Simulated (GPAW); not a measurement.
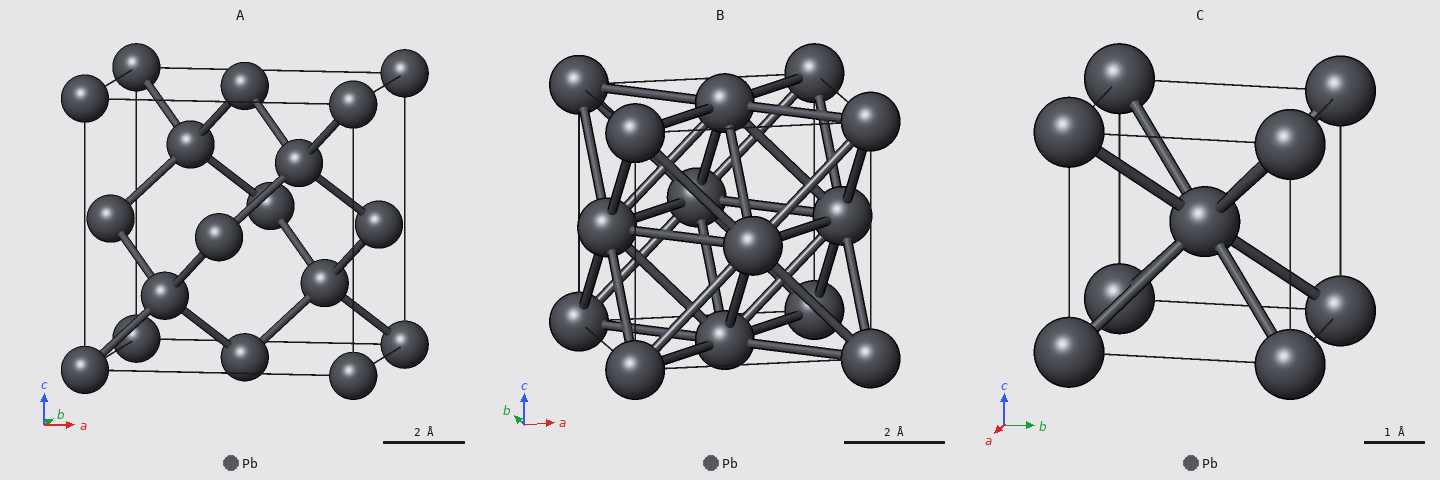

Three structures of Pb, each relaxed (cell and atoms) at zero pressure; conventional cells in solid outline, small ones repeated, each panel with its own scale. Alike in all runs: GPAW 26.7.0; functional PBEsol; dispersion D3(BJ); potentials PAW data sets generated in the run's folder for this functional; cutoff 600 eV; occupations fermi-dirac, width 0.05 eV; no spin polarisation; no spin-orbit coupling.

> Name the structure in each panel.

A: diamond, Fd-3m; B: face-centred cubic (Cu type), Fm-3m; C: body-centred cubic (W type), Im-3m.

> Rank them by energy, lowest first.

B, then C (+61 meV/atom) and A (+445 meV/atom), static energies at zero smearing.

> Collect the results in a table.

| panel | space group | E − E(lowest) (meV/atom) | volume (Å³/atom) |
| --- | --- | --- | --- |
| B | Fm-3m | 0 | 28.4 |
| C | Im-3m | 61 | 28.0 |
| A | Fd-3m | 445 | 39.2 |

The starts are database entries or structure types tried for this composition, and the most stable form need not be among them.

Caveat: the grids may change between steps; spin-orbit coupling is left out, which matters for Pb, in volumes and forces too.

Cost: 3 timed runs behind this (PBEsol+D3(BJ) cell relaxation) needed 17 to 63 s of wall time each, on one thread of Arm Neoverse V2 or Intel Xeon 6975P-C (Granite Rapids). The hosts were shared with other jobs, which can slow a run.
